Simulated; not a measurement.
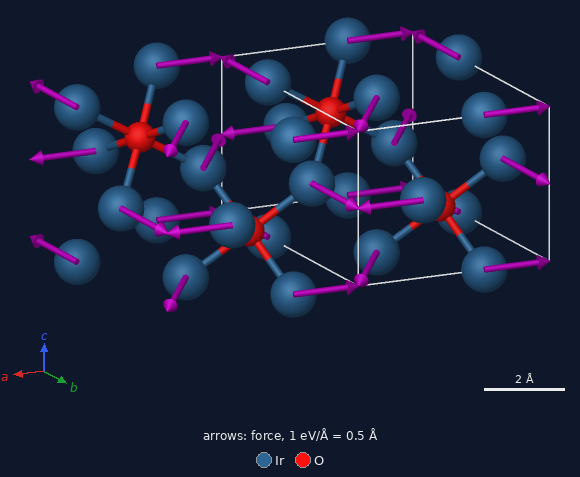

Starting geometry of crystalline Ir3O (a generated structure, set up in P6_322) (coarse preliminary run) with the computed forces as purple arrows. A ball-and-stick model of the cell of the calculation, repeated 2 × 1 × 1 with one cell outlined, seen from a free direction.

Case: Zr → Ir on all its sites, cell and atoms relaxed.

These are results of DFT PBE, scalar-relativistic, plane waves, PAW, not measurements. Settings: plane-wave cutoff 420 eV; k-point mesh 6 × 6 × 4; occupations gaussian; smearing width 0.1 eV; no spin polarisation; cell and atoms relaxed; force threshold 0.05 eV/Å; at most 60 steps.

> What follows when this structure is relaxed?

It isn't relaxed: the largest force vector, on Ir atoms, is 3.47 eV/Å. The atoms end up moving mostly along the starting forces (cosine between the two patterns 1.00). Over 6 accepted moves (9 points after the start) the energy falls by 598 meV per atom. Largest force component: 3.5 eV/Å at the start, 0.0071 eV/Å at the end. Pressure: 38.87 GPa at the start and 0.16 GPa at the end. The line search rejected the trial step at point 2 of the run, counted from 0. At 2 points the geometry stayed and the basis and grid were re-selected for the new cell (energy shift of 8.0 meV per atom at most each time). The largest moves relative to the cell, 0.34 Å, are those of Ir atoms. O stays in place. The drawn cell changes as follows: a = b 4.973 → 5.397 Å (+8.5 %), c 4.590 → 4.468 Å (−2.7 %); the volume changes by +14.7 %. Near-neighbour distances that change, for instance: Ir–Ir 2.796 → 3.292 Å, Ir–Ir 2.923 → 2.580 Å, Ir–O 2.004 → 2.266 Å, Ir–Ir 2.849 → 2.685 Å. Bond angles that change, for instance: Ir–O–Ir 90.6° → 72.6°, O–Ir–O 133.0° → 115.5°, Ir–O–Ir 178.5° → 166.4°. The space group stays P6_322 (No. 182).

Run time: the PBE cell relaxation behind this (8 atoms in its input) took 51 s of wall time on 2 threads of AMD EPYC 7R43 (Zen 3), with a peak memory of 0.51 GiB. Command: `dft run input.yaml --threads 2 --pin off --max-ram 5120MiB --backend cpu --events-out ev --progress --plain --runs-dir out`. The host was shared, and the program was a development build.
